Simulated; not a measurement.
**Run report: SiC$_{2}$N$_{4}$, field-gradient calculation**

SiC$_{2}$N$_{4}$ (Pn-3m, 14 atoms in the cell), computed with DFT, PBE, plane-wave PAW, default files, scalar-relativistic, frozen cores, no spin polarisation.

The structure derives from an entry of the Crystallography Open Database. Figures and captions count atoms from 1; the log counts them from 0 in places.

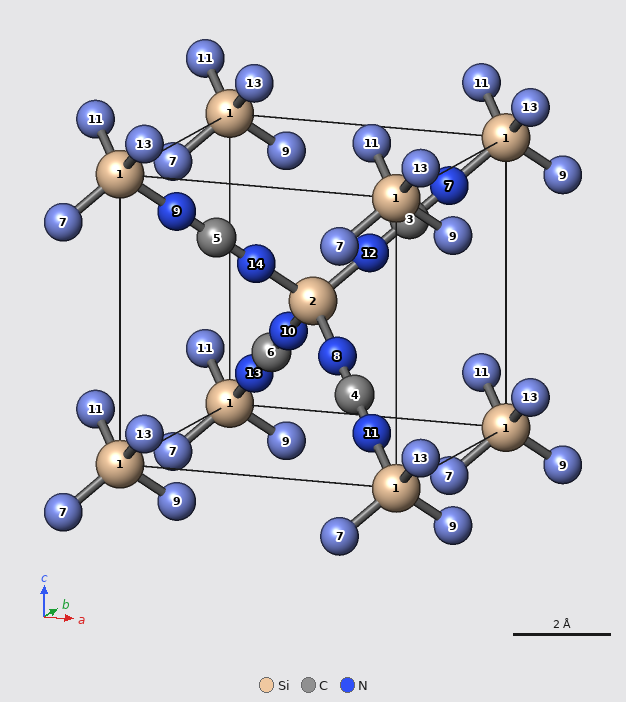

Fig. 1: The structure as given in the input (ball-and-stick view of the cell of the calculation, seen slightly off an axis; neighbours outside the cell are drawn fainter; atoms are numbered from 1 in the order of the input).

### Input
```yaml
crystal:
  lattice:
    - [6.1885, 0.0, 0.0]
    - [0.0, 6.1885, 0.0]
    - [0.0, 0.0, 6.1885]
  atoms:
    - { symbol: Si, position: [0.0, 0.0, 0.0] }
    - { symbol: Si, position: [0.5, 0.5, 0.5] }
    - { symbol: C, position: [0.75, 0.75, 0.75] }
    - { symbol: C, position: [0.75, 0.25, 0.25] }
    - { symbol: C, position: [0.25, 0.25, 0.75] }
    - { symbol: C, position: [0.25, 0.75, 0.25] }
    - { symbol: "N", position: [0.853, 0.853, 0.853] }
    - { symbol: "N", position: [0.647, 0.353, 0.353] }
    - { symbol: "N", position: [0.147, 0.147, 0.853] }
    - { symbol: "N", position: [0.353, 0.647, 0.353] }
    - { symbol: "N", position: [0.853, 0.147, 0.147] }
    - { symbol: "N", position: [0.647, 0.647, 0.647] }
    - { symbol: "N", position: [0.147, 0.853, 0.147] }
    - { symbol: "N", position: [0.353, 0.353, 0.647] }
kpoints:
  mp_grid: { grid: [5, 5, 5] }
scf:
  occupations: { method: fermi_dirac, width: 0.02 }
hamiltonian:
  xc: pbe
  pseudopotentials: { kind: paw, frozen_core: stored }
output:
  forces: true
  stress: true
  populations: true
  efg: { quadrupole_moments_barn: { "N": 0.02044 } }
  write_density: true
  write_potential: true
  elf: true
  volumetric_format: npy
```

Command:
```bash
dft run input.yaml --threads 1 --pin off --max-ram 3072MiB --backend cpu --events-out ev --progress --plain --runs-dir out
```

### What the program printed
```
Engine: dft, x86_64-unknown-linux-gnu
Pseudopotentials: kind: paw
Pseudopotential: Si, paw, valence charge 4, recommended cutoff 420 eV (normal), Si.paw
Pseudopotential: C, paw, valence charge 4, recommended cutoff 420 eV (normal), C.paw
Pseudopotential: N, paw, valence charge 5, recommended cutoff 420 eV (normal), N.paw
Functional definition: PBE
  parameter kappa = 0.804
  parameter beta = 0.06672455060314922
  exchange = pbe_x(kappa = kappa, mu = beta*pi^2/3)
  correlation = pbe_c(beta = beta)
Crystal: 14 atoms, lattice volume = 237.004 Å³
Basis set: ecut = 420 eV, 4625 PW (Γ), exchange–correlation on 90×90×90 points (8 copies of the dense FFT grid, shifted against one another)
Bands: 46, of which v1, the nominal top of the filled ones, is band 32 counted from 1 (31 counted from 0)
Symmetry: 48 space group operations
Space group: Pn-3m (ITA 224), of the structure as read, at distance tolerance 6.2e-5 Å
k-points: 10 of 125
Non-local potential: Si, projectors of the file, l = 0: 2, l = 1: 2, l = 2: 2
Non-local potential: C, projectors of the file, l = 0: 2, l = 1: 2, l = 2: 1
Non-local potential: N, projectors of the file, l = 0: 2, l = 1: 2, l = 2: 1
PAW form: soft (Blöchl's): semilocal exchange-correlation on the pseudo side does not see the compensation charge
PAW one-centre angular grid: Si, 110 points (default); XC on 64 Gauss nodes
PAW one-centre angular grid: C, 110 points (default); XC on 64 Gauss nodes
PAW one-centre angular grid: N, 110 points (default); XC on 64 Gauss nodes
Initial density: superposition of atomic densities (neutral atoms: chi_scale 0, normalization atom), corrected by the library's trained network
Initial wavefunctions: pseudopotential atomic-orbital guess
Functional: x = pbe(κ = 0.804, μ = 0.2195149727645171), c = pbe(β = 0.06672455060314922)
SCF iter   1: F=—  HF=-5342.265269 eV  |F-HF|=—  |Δ(HF+E_count)|=         —  Δρ=4.99e-3  dr2=2.91e-2  ethr=1.77e-3  ⟨swp⟩=8.2  Hψ=2399  notcnv=0  defer=15
preconditioner: auto → Resta (q_TF=auto, 2.193 Å⁻¹)  ε∞=2.5  [insulator: Δε(μ)=4.208 eV  Ē_g=15.622 eV  σ=0.020 eV  W_gap=1.00  n_scr=32 (ndim 8)  ℏωp=19.3 eV  f_vac=0.358  D(μ)=0.00/eV (n_scr^D=0)  ε∞_Penn≈2.5]
SCF iter   2: F=—  HF=-5342.279273 eV  |F-HF|=—  |Δ(HF+E_count)|=   1.40e-2  Δρ=2.48e-3  dr2=8.25e-3  ethr=4.55e-5  ⟨swp⟩=2.4  Hψ=790  notcnv=0  defer=74
SCF iter   3: F=—  HF=-5342.285517 eV  |F-HF|=—  |Δ(HF+E_count)|=   6.24e-3  Δρ=3.51e-4  dr2=3.76e-4  ethr=1.29e-5  ⟨swp⟩=2.2  Hψ=750  notcnv=0  defer=74
SCF iter   4: F=—  HF=-5342.285493 eV  |F-HF|=—  |Δ(HF+E_count)|=   2.46e-5  Δρ=1.34e-4  dr2=3.62e-5  ethr=5.88e-7  ⟨swp⟩=2.0  Hψ=632  notcnv=0  defer=74
SCF iter   5: F=—  HF=-5342.285416 eV  |F-HF|=—  |Δ(HF+E_count)|=   7.70e-5  Δρ=5.22e-5  dr2=6.26e-6  ethr=5.65e-8  ⟨swp⟩=2.0  Hψ=689  notcnv=0  defer=74
SCF iter   6: F=—  HF=-5342.285420 eV  |F-HF|=—  |Δ(HF+E_count)|=   4.22e-6  Δρ=1.67e-5  dr2=4.62e-7  ethr=9.79e-9  ⟨swp⟩=2.0  Hψ=617  notcnv=0  defer=74
SCF iter   7: F=—  HF=-5342.285420 eV  |F-HF|=—  |Δ(HF+E_count)|=   4.69e-7  Δρ=6.91e-6  dr2=1.30e-7  ethr=1.56e-10  ⟨swp⟩=18.6  Hψ=4064  notcnv=0
SCF iter   8: F=-5342.285420 eV  HF=-5342.285420 eV  |F-HF|=6.33e-10  |Δ(HF+E_count)|=   2.24e-8  Δρ=9.65e-7  dr2=2.94e-9  ethr=1.56e-10  ⟨swp⟩=8.9  Hψ=2683  notcnv=0
SCF 1 converged in 8 iterations: F = -5342.285420 eV  dr2 = 2.94e-9
  greatest PAW one-centre occupation: 0.876 electrons in one spin orbital (limit 2), on the C atom at site 5 (counted from 0), in its partial waves of l = 1
```

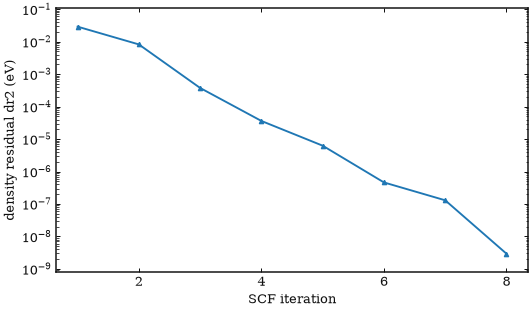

Fig. 2: Convergence of the self-consistent field: density residual dr2 against the SCF iteration. The residual falls at every step.

```
SCF converged after 8 iterations
Free energy (F): -5342.285420 eV
Harris-Foulkes:  -5342.285420 eV  (|F-HF|=6.33e-10)
Internal energy: -5342.285420 eV  (E = F + TS)
E sigma→0 (E₀):  -5342.285420 eV
Fermi energy:    2.765011 eV
--- Per-component energies (eV) ---
  E_band       = -505.018174
  E_kinetic    = 1588.351109
  E_local      = -5008.734104  (includes V_loc(G=0)·N_el)
  E_nonlocal   = 565.642769
  E_hartree    = 1757.288995
  E_xc         = -793.132762
  E_vxc        = -953.579665  (∫ρ·V_xc dr)
  E_paw        = -2463.947124  (= ΣΔE_a)
  E_vpaw       = -211.276105  (= ΣTr[D̂ρ^β])
  E_aug_tail   = 0.000964  (compensation charges beyond the density's cutoff)
  E_ewald      = -987.755267
  E_smearing   = -0.000000  (= −TS)
  E_closure    = 0.000000  (closes the sum)
  Σ components = -5342.285420   (vs F -5342.285420, Δ=0.00e0)
--- Forces (eV/Å), atoms counted from 1 ---
  atom   1  Si    -0.00000000    -0.00000000     0.00000000
  atom   2  Si     0.00000000     0.00000000    -0.00000000
  atom   3  C      0.00000000    -0.00000000    -0.00000000
  atom   4  C      0.00000000    -0.00000000    -0.00000000
  atom   5  C      0.00000000    -0.00000000    -0.00000000
  atom   6  C      0.00000000    -0.00000000     0.00000000
  atom   7  N      5.17092577     5.17092577     5.17092577
  atom   8  N     -5.17092577     5.17092577     5.17092577
  atom   9  N     -5.17092577    -5.17092577     5.17092577
  atom  10  N      5.17092577    -5.17092577     5.17092577
  atom  11  N      5.17092577    -5.17092577    -5.17092577
  atom  12  N     -5.17092577    -5.17092577    -5.17092577
  atom  13  N     -5.17092577     5.17092577    -5.17092577
  atom  14  N      5.17092577     5.17092577    -5.17092577
  max |Σ_I F_I| component: 7.99e-15 eV/Å
--- Stress (GPa, compression-positive) ---
       43.244879       0.000000       0.000000
        0.000000      43.244879       0.000000
       -0.000000       0.000000      43.244879
  P = ⅓ Tr σ = 43.2449 GPa (432.449 kbar)
--- PAW observables at the nuclei: V_zz in 10²¹ V/m², potentials from the cell's mean, atoms counted from 1 ---
  atom   1  Si V_zz =    +0.000000   η = 0.0000   by run symmetry: forbidden
            electrostatic potential = -1353.276038 V   contact ρ = none
  atom   2  Si V_zz =    +0.000000   η = 0.0000   by run symmetry: forbidden
            electrostatic potential = -1353.276038 V   contact ρ = none
  atom   3  C  V_zz =    -2.976251   η = 0.0000   by run symmetry: allowed
            electrostatic potential = -408.240943 V   contact ρ = none
  atom   4  C  V_zz =    -2.976251   η = 0.0000   by run symmetry: allowed
            electrostatic potential = -408.240943 V   contact ρ = none
  atom   5  C  V_zz =    -2.976251   η = 0.0000   by run symmetry: allowed
            electrostatic potential = -408.240943 V   contact ρ = none
  atom   6  C  V_zz =    -2.976251   η = 0.0000   by run symmetry: allowed
            electrostatic potential = -408.240943 V   contact ρ = none
  atom   7  N  V_zz =    +2.440629   η = 0.0000   by run symmetry: allowed   C_q = +1.2062 MHz
            electrostatic potential = -508.690763 V   contact ρ = none
  atom   8  N  V_zz =    +2.440629   η = 0.0000   by run symmetry: allowed   C_q = +1.2062 MHz
            electrostatic potential = -508.690763 V   contact ρ = none
  atom   9  N  V_zz =    +2.440629   η = 0.0000   by run symmetry: allowed   C_q = +1.2062 MHz
            electrostatic potential = -508.690763 V   contact ρ = none
  atom  10  N  V_zz =    +2.440629   η = 0.0000   by run symmetry: allowed   C_q = +1.2062 MHz
            electrostatic potential = -508.690763 V   contact ρ = none
  atom  11  N  V_zz =    +2.440629   η = 0.0000   by run symmetry: allowed   C_q = +1.2062 MHz
            electrostatic potential = -508.690763 V   contact ρ = none
  atom  12  N  V_zz =    +2.440629   η = 0.0000   by run symmetry: allowed   C_q = +1.2062 MHz
            electrostatic potential = -508.690763 V   contact ρ = none
  atom  13  N  V_zz =    +2.440629   η = 0.0000   by run symmetry: allowed   C_q = +1.2062 MHz
            electrostatic potential = -508.690763 V   contact ρ = none
  atom  14  N  V_zz =    +2.440629   η = 0.0000   by run symmetry: allowed   C_q = +1.2062 MHz
            electrostatic potential = -508.690763 V   contact ρ = none
--- Band table (eV; the first three rows and the last of 10) ---
  k-point 0: bands = ["-18.8345", "-18.3493", "-18.3493", "-18.3493", "-17.3115", "-16.4845", "-16.4845", "-16.4845", "-11.5781", "-10.6276", "-7.7872", "-7.7872", "-7.7872", "-7.2730", "-7.2730", "-7.2730", "-5.4010", "-5.4010", "-4.8536", "-4.8536", "-4.8536", "-4.6134", "-4.6134", "-4.6134", "-1.4219", "-1.4219", "-1.4219", "-1.3103", "-1.3103", "0.6339", "0.6339", "0.6339", "4.8519", "5.9159", "5.9159", "5.9159", "7.0734", "7.0734", "8.4892", "8.4892", "8.4892", "8.9525", "8.9525", "9.9375", "9.9375", "9.9375"]
  k-point 1: bands = ["-18.8013", "-18.4196", "-18.3492", "-18.3492", "-17.2127", "-16.5551", "-16.4846", "-16.4846", "-11.4929", "-10.7291", "-7.8115", "-7.8115", "-7.7225", "-7.3111", "-7.2388", "-7.2388", "-5.3552", "-5.3421", "-4.9126", "-4.8577", "-4.8577", "-4.7132", "-4.6461", "-4.6461", "-1.3999", "-1.3076", "-1.2821", "-1.2821", "-1.1245", "0.4292", "0.4628", "0.4628", "5.0412", "6.0034", "6.1461", "6.1461", "6.8434", "7.3519", "7.7120", "8.5347", "8.5347", "9.0341", "9.4384", "9.6259", "9.6259", "9.6316"]
  k-point 2: bands = ["-18.7062", "-18.5659", "-18.3490", "-18.3490", "-16.9880", "-16.7427", "-16.4848", "-16.4848", "-11.2678", "-10.9789", "-7.8458", "-7.8458", "-7.5733", "-7.4191", "-7.1878", "-7.1878", "-5.2289", "-5.1763", "-5.0600", "-4.9407", "-4.8663", "-4.8663", "-4.6957", "-4.6957", "-1.3516", "-1.3155", "-0.9888", "-0.9888", "-0.6537", "-0.0710", "0.1236", "0.1236", "5.5687", "6.2728", "6.2867", "6.6153", "6.6153", "6.8343", "8.0555", "8.4286", "8.4286", "8.9105", "9.2820", "9.3090", "9.3090", "9.6978"]
  k-point 9: bands = ["-18.7849", "-18.4096", "-18.3574", "-18.3574", "-17.2446", "-16.5353", "-16.4841", "-16.4841", "-11.5122", "-10.7055", "-7.7963", "-7.7963", "-7.7606", "-7.2995", "-7.2926", "-7.2926", "-5.1527", "-5.1527", "-5.0603", "-5.0509", "-5.0509", "-4.6086", "-4.6086", "-4.5505", "-1.3209", "-1.3209", "-1.2932", "-1.1440", "-1.1440", "0.3927", "0.3927", "0.6026", "5.6785", "5.9076", "5.9076", "6.9323", "7.1288", "7.1288", "7.4492", "7.4492", "8.1301", "8.3328", "8.3328", "9.2559", "9.5005", "9.5005"]
--- Löwdin populations: 14 sites ---
  site symbol       q [e]
     0     Si      2.3515
     1     Si      2.3515
     2      C      3.5224
     3      C      3.5224
     4      C      3.5224
     5      C      3.5224
     6      N      5.5149
     7      N      5.5149
     8      N      5.5149
     9      N      5.5149
    10      N      5.5149
    11      N      5.5149
    12      N      5.5149
    13      N      5.5149
  spilling = 0.017007 (of n_electrons = 64.000000)
```

### File rho_z.tsv
```
# z_ang	rho[e/angstrom^3]
# format = dft-planar-average/11
# lattice	6.188500000	0.000000000	0.000000000
# lattice	0.000000000	6.188500000	0.000000000
# lattice	0.000000000	0.000000000	6.188500000
# sites	14
# site	14	0.000000000	0.000000000	0.000000000
# site	14	3.094250000	3.094250000	3.094250000
# site	6	4.641375000	4.641375000	4.641375000
# site	6	4.641375000	1.547125000	1.547125000
# site	6	1.547125000	1.547125000	4.641375000
# site	6	1.547125000	4.641375000	1.547125000
# site	7	5.278790500	5.278790500	5.278790500
# site	7	4.003959500	2.184540500	2.184540500
# site	7	0.909709500	0.909709500	5.278790500
# site	7	2.184540500	4.003959500	2.184540500
# site	7	5.278790500	0.909709500	0.909709500
# site	7	4.003959500	4.003959500	4.003959500
# site	7	0.909709500	5.278790500	0.909709500
# site	7	2.184540500	2.184540500	4.003959500
0.000000	1.033043e-1
0.137522	1.126886e-1
0.275044	1.407063e-1
0.412567	1.865282e-1
0.550089	2.430370e-1
0.687611	2.951397e-1
0.825133	3.333803e-1
0.962656	3.583316e-1
1.100178	3.683590e-1
1.237700	3.600631e-1
1.375222	3.412041e-1
1.512744	3.287123e-1
1.650267	3.331957e-1
1.787789	3.509311e-1
1.925311	3.663753e-1
2.062833	3.655440e-1
2.200356	3.474523e-1
2.337878	3.160619e-1
2.475400	2.705429e-1
2.612922	2.143146e-1
2.750444	1.615900e-1
2.887967	1.243736e-1
3.025489	1.056558e-1
3.163011	1.056558e-1
3.300533	1.243736e-1
3.438056	1.615900e-1
3.575578	2.143146e-1
3.713100	2.705429e-1
3.850622	3.160619e-1
3.988144	3.474523e-1
4.125667	3.655440e-1
4.263189	3.663753e-1
4.400711	3.509311e-1
4.538233	3.331957e-1
4.675756	3.287123e-1
4.813278	3.412041e-1
4.950800	3.600631e-1
5.088322	3.683590e-1
5.225844	3.583316e-1
5.363367	3.333803e-1
5.500889	2.951397e-1
5.638411	2.430370e-1
5.775933	1.865282e-1
5.913456	1.407063e-1
6.050978	1.126886e-1
```

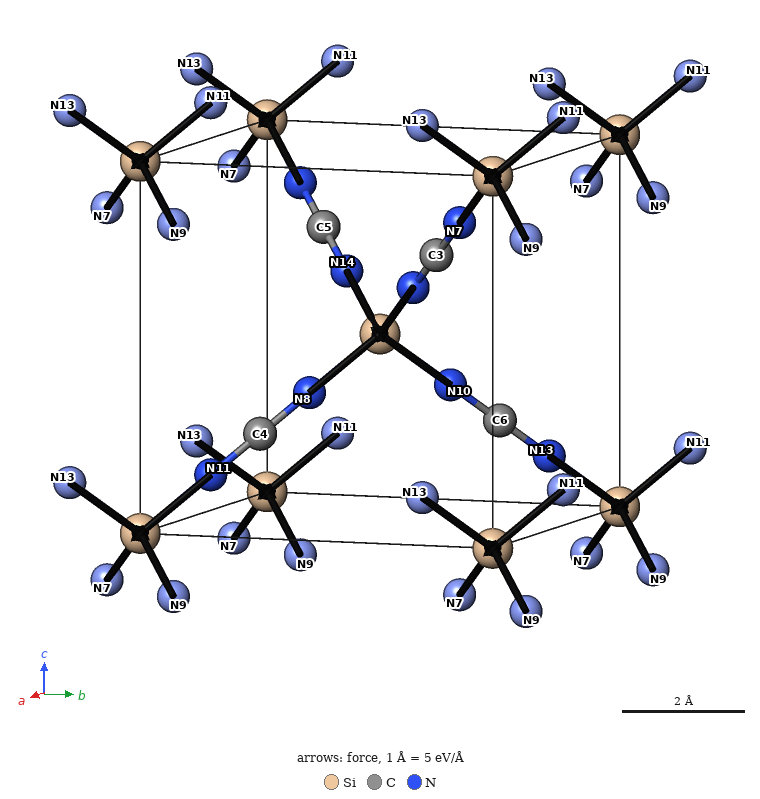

Fig. 3: Forces on the atoms as black arrows (ball-and-stick view of the cell of the calculation, seen slightly off an axis; neighbours outside the cell are drawn fainter; atoms are numbered from 1 in the order of the input). The largest act on all 8 N atoms (8.96 eV/Å). The geometry is not a stationary point of this energy.

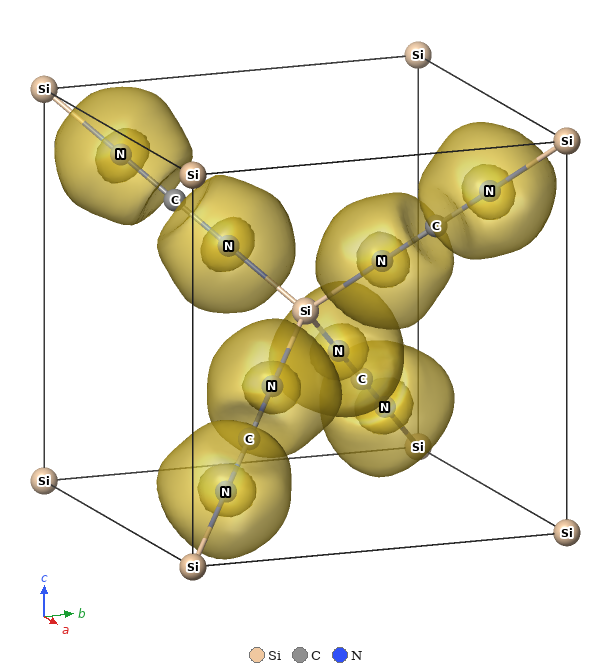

Fig. 4: Isosurface of the ELF at 0.65 (yellow), seen slightly off an axis. Only the valence region is drawn (cores and ρ < 0.01 e/Å³ removed). Sticks mark near contacts. The outline is the cell set on symmetry axes. Profiles from the grid: C–N (1.10 Å): the ELF peaks at about 0.85 between the atoms (inside overlapping PAW spheres, so only a guide) (a multiple bond by its length, whose ELF region spreads away from the axis). Si–N (1.58 Å): the ELF peaks at about 0.90 between the atoms (a shared but strongly polarised pair). The fields are those of the smooth PAW valence density.

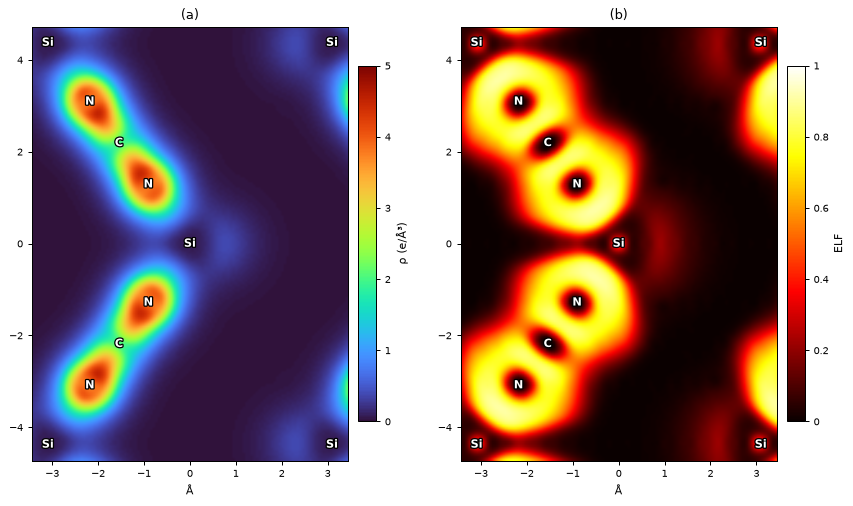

Fig. 5: (a) valence electron density; (b) electron localisation function on the (101̄) plane of the conventional cell. The section cuts through Si, C and N sites. C–N (1.10 Å): the density is about 3.9 e/Å³ at the midpoint; the ELF peaks at about 0.85 between the atoms (inside overlapping PAW spheres, so only a guide) (a multiple bond by its length, whose ELF region spreads away from the axis). Si–N (1.58 Å): ρ is about 1.4 e/Å³ halfway; the ELF peaks at about 0.90 between the atoms (a polar covalent bond). The density dies away to nearly zero in the voids.

### Results in brief

| quantity | value |
| --- | --- |
| outcome | converged |
| space group (tolerance 0.01 Å) | Pn-3m (224) |
| electrons treated | 64 |
| free energy | −5342.2854 eV |
| Fermi energy | 2.765 eV |
| gap on the k-point mesh | 4.22 eV |
| pressure | 43.24 GPa |
| field gradient V_zz (10²¹ V/m²) | Si 0.0000, Si 0.0000, C −2.98, C −2.98, C −2.98, C −2.98, N 2.44, N 2.44 (the first 8 of 14 sites) |
| largest force (length of the vector), held atoms and coordinates included | 8.956 eV/Å |
| hardware | 1 thread of Intel Xeon (Granite Rapids), 32 GiB of memory available, shared host |
| wall time | 7 s |
| peak memory | 0.53 GiB |

### Remarks

The source structure is a doubtful database entry. The cell is under a pressure of 43 GPa at this level, so it is not at its volume of zero pressure.
